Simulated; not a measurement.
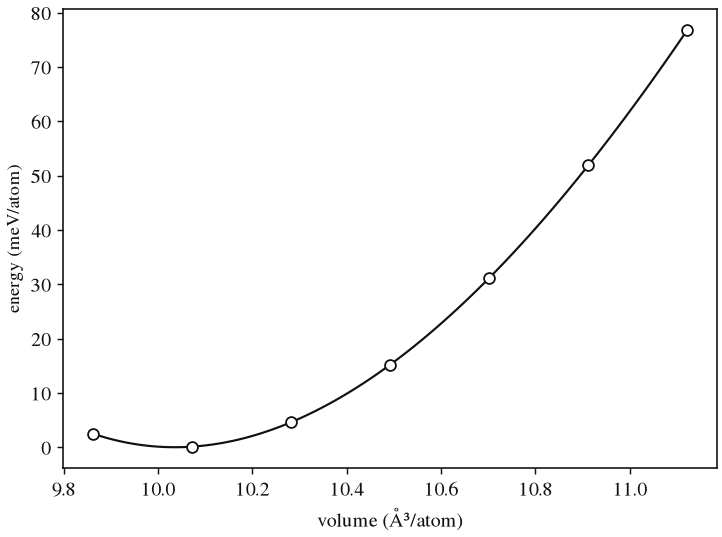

Plotted: energy against volume.

How it was computed, with an electronic-structure code: plane-wave DFT, collinear spins; energies at scaled volumes of the given cell, shape and fractions fixed, counted from the fit's minimum, third-order Birch-Murnaghan fit. Level: LDA, collinear spin.

**For which of these solids was it computed?**
A. Ni₃Pt, Pm-3m (No. 221)
B. Ni, Fm-3m (No. 225)
C. AlCo, Pm-3m (No. 221)

B, Ni: energy from 0.10 meV/atom to 76.76 meV/atom, V0 10.04 Å³/atom, B0 256 GPa. The others give: Ni₃Pt, energy from 1 meV/atom to 101 meV/atom, V0 11.3 Å³/atom, B0 265 GPa; AlCo, energy from 0.38 meV/atom to 48.79 meV/atom, V0 10.9 Å³/atom, B0 208 GPa.

For Ni₃Pt, limits of the calculation: spin-orbit coupling left out, heavy elements.

Time and hardware: 3 timed runs behind this (LDA equation of state) took 12 to 23 s of wall time each, on 1 to 2 threads of various Arm Neoverse and Intel Xeon processors. The hosts were shared, and the program was a development build.
